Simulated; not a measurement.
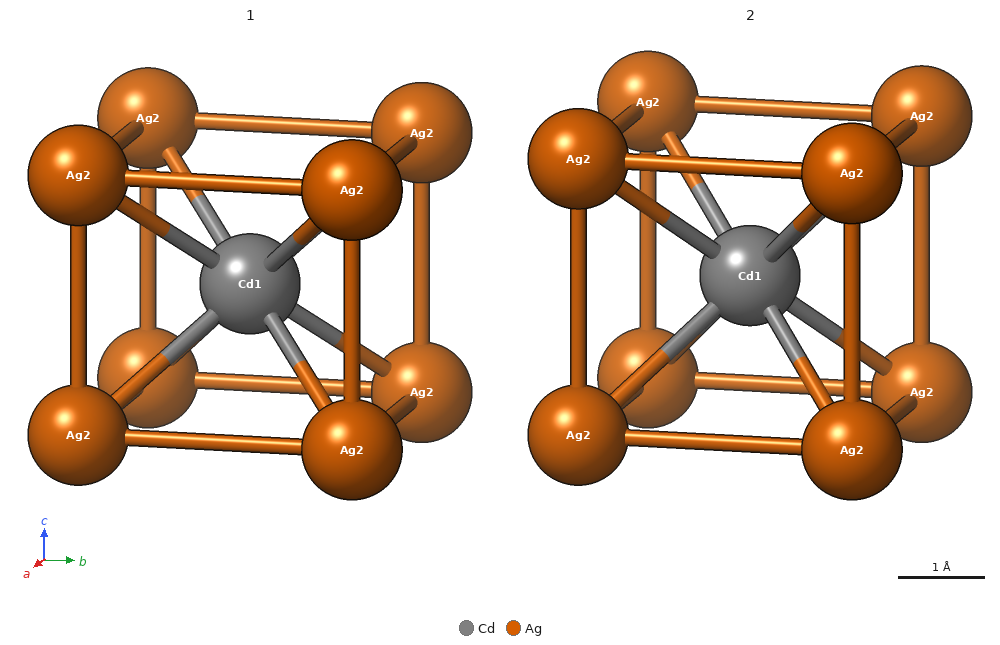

Two geometries of a crystal of CdAg (set up in Pm-3m): one is the relaxed structure, the other was perturbed away from it. Style: ball-and-stick. Shown: the cell of the calculation, slightly off an axis.

Method: DFT PBEsol, scalar-relativistic, plane waves, PAW. (plane-wave cutoff 420 eV; k-point mesh 16 × 16 × 16; occupations gaussian; smearing width 0.1 eV; no spin polarisation)

Which one is perturbed?

Answer. Structure 1 is the perturbed one. Strain along c alone, −6.0 %, is applied. Symmetry leaves the atoms no freedom, so this is a single point. It costs 21.9 meV per atom. The pressure goes from −0.1 to 7.0 GPa. The principal stresses (compression positive) are 7.6 GPa along c and 6.7 GPa across it. All forces vanish by symmetry. Some distances before and after: Cd–Cd 3.310 → 3.111 to 3.310 Å, Ag–Ag 3.310 → 3.111 to 3.310 Å, Ag–Cd 2.866 → 2.810 Å. The space group (tolerance 0.01 Å) goes from Pm-3m (No. 221) to P4/mmm (No. 123).

Cost: of two of the runs behind this (PBEsol single point; inputs of 2 atoms), the shorter needed 4.7 s of wall time and the longer 12 s, on one thread of Arm Neoverse V2. The hosts were shared, and the program was a development build.
